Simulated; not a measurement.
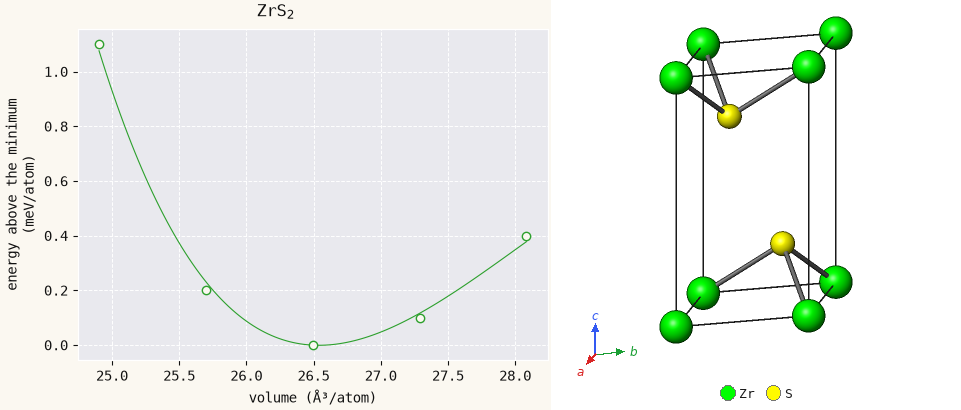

Plotted: energy above the minimum against volume for ZrS₂, space group P-3m1 (No. 164). The conventional cell is drawn beside the plot.

The given structure:
```cif
data_structure
_symmetry_space_group_name_H-M 'P 1'
_symmetry_Int_Tables_number 1
_cell_length_a 3.6852
_cell_length_b 3.6852
_cell_length_c 6.7579
_cell_angle_alpha 90.000
_cell_angle_beta 90.000
_cell_angle_gamma 120.000
_cell_volume 79.48
loop_
_atom_site_label
_atom_site_type_symbol
_atom_site_fract_x
_atom_site_fract_y
_atom_site_fract_z
_atom_site_occupancy
Zr1 Zr 0.00000 0.00000 0.00000 1
S1 S 0.66667 0.33333 0.78568 1
S2 S 0.33333 0.66667 0.21432 1
```

Computed with an electronic-structure code: third-order Birch-Murnaghan fit to density functional energies at scaled volumes of the given relaxed cell, shape and atoms relaxed at each volume; energies count from the fitted minimum; plane waves with PAW datasets, Γ-centred k mesh. Level: PBE, no spin polarisation.

```tsv
setting	value
wave cutoff	420 eV
k mesh	12×12×4
occupations	Gaussian
smearing width	0.02 eV
```

From this curve and the settings, what does the calculation give for the pressure and gap on the k mesh at the same points?

The pressure falls from 0.26 GPa at volume 24.904 Å³/atom to −0.06 GPa at 28.084 Å³/atom, and changes sign near 26.49 Å³/atom. The gap on the k mesh stays open and runs from 1.089 eV at volume 24.904 Å³/atom to 1.164 eV at 28.084 Å³/atom.

```tsv
volume (Å³/atom)	pressure (GPa)	gap on the k mesh (eV)
24.904	0.26	1.089
25.699	0.10	1.114
26.494	0.00	1.135
27.289	-0.04	1.151
28.084	-0.06	1.164
```

Limits of the calculation: pressure derivative unusual; weakly bound, no dispersion correction.

Wall times with 3 atoms in the input, where recorded: PBE cell relaxation, 1.4 s on 4 threads; PBE fixed-volume relaxation (4 runs), 12 to 17 s each on one thread. They ran on Intel Xeon 6975P-C (Granite Rapids). Launch command of the longest: `dft run input.yaml --threads 1 --pin off --max-ram 2560MiB --backend cpu --events-out ev --progress --plain --runs-dir out`. Each time covers all that its run computed. The hosts were shared, and the program was a development build.
